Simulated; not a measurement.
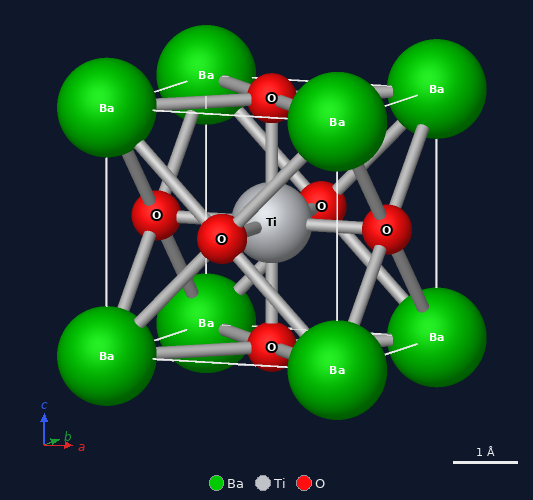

An orthographic ball-and-stick view of the structure, slightly off an axis. Lines trace the edges of the conventional unit cell. Cell: a = 3.92 Å, b = 3.92 Å, c = 3.92 Å, α = 90.00°, β = 90.00°, γ = 90.00°.

Shown is a structure as deposited in the Crystallography Open Database, scaled to 96.5 % of the listed volume, as it stood before any relaxation. It was the input of a calculation with the program.

**Caption:**

Chemical formula BaTiO3. Space group Pm-3m (No. 221), lattice primitive cubic. The structure type is cubic perovskite. Counting shared atoms by their share gives 1 Ba, 1 Ti, 3 O, or 5 atoms. Each Ba has twelve O in a cuboctahedral arrangement at about 2.8 Å. The Ti atoms are each bonded to six O in an octahedral arrangement at about 2.0 Å. O is coordinated by four Ba and two Ti in a distorted octahedral arrangement (about 2.8 Å to Ba, 2.0 Å to Ti). The bonds build a three-dimensional framework.

Electronic-structure method: unnamed code, DFT, PAW plane waves, r2SCAN. Parameters: a basis cut at 500 eV, k-points about 0.23 Å⁻¹ apart, Gaussian smearing of 0.041 eV, no spin polarisation.

**Is the electronic structure metallic or gapped?**

A semiconductor at this level, with a gap of 2.31 eV on the k-mesh.

**What charge does Bader's analysis assign to each element?**

Ba +1.56 e; Ti +2.32 e; O -1.29 e.

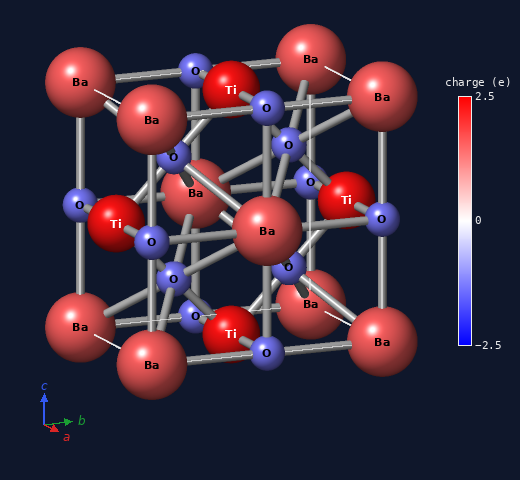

The atoms coloured by those charges. The run's cell of 10 atoms is drawn in a reduced setting, so axes and origin can differ from the first picture.

**Does the calculation find this structure at rest?**

No. All forces vanish to within 0.01 eV/Å. The pressure is 11.0 GPa, so the cell would expand.

Run time: the run behind this (10 atoms in its input) took 96 s of wall time on one thread (processor not recorded). The program was a development build.
